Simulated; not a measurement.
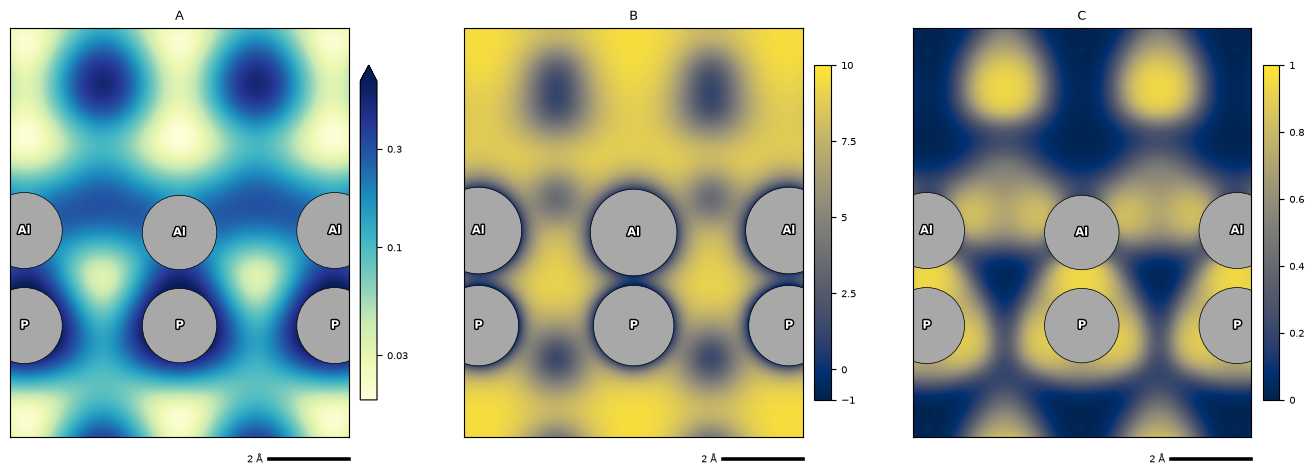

AlP: 3 fields on the (100) plane of the conventional cell, with unlabelled colour scales. Grey discs cover the atomic cores.

Space group R3m; changed on purpose from its base cell (atom 1 (Al) moved +0.050 A towards its neighbour atom 5 (P) at 2.385 A); not relaxed (largest force 0.6 eV/Å).

Level of theory: DFT PBE, scalar-relativistic, plane waves, PAW.

**Match the panels to the quantities (electron localisation function, electrostatic potential energy of an electron and valence pseudo-density).**

Panel A: valence pseudo-density. Panel B: electrostatic potential energy of an electron (low next to the atoms, rising into the space between them). Panel C: electron localisation function. From the grid: Al–P (2.33 Å): ρ at the midpoint is about 0.54 e/Å³; the ELF peaks at about 0.95 between the atoms (a shared electron pair). Al–P (2.38 Å): the density is about 0.51 e/Å³ at the midpoint; the ELF peaks at about 0.95 between the atoms; a covalent bond.

The PBE single point behind this (8 atoms in its input) took 14 s (wall time) on one thread of Arm Neoverse V2, with a peak memory of 0.38 GiB. The command was `dft run input.yaml --threads 1 --pin off --max-ram 2560MiB --backend cpu --events-out ev --progress --plain --runs-dir out`. The host was shared, and the program was a development build.
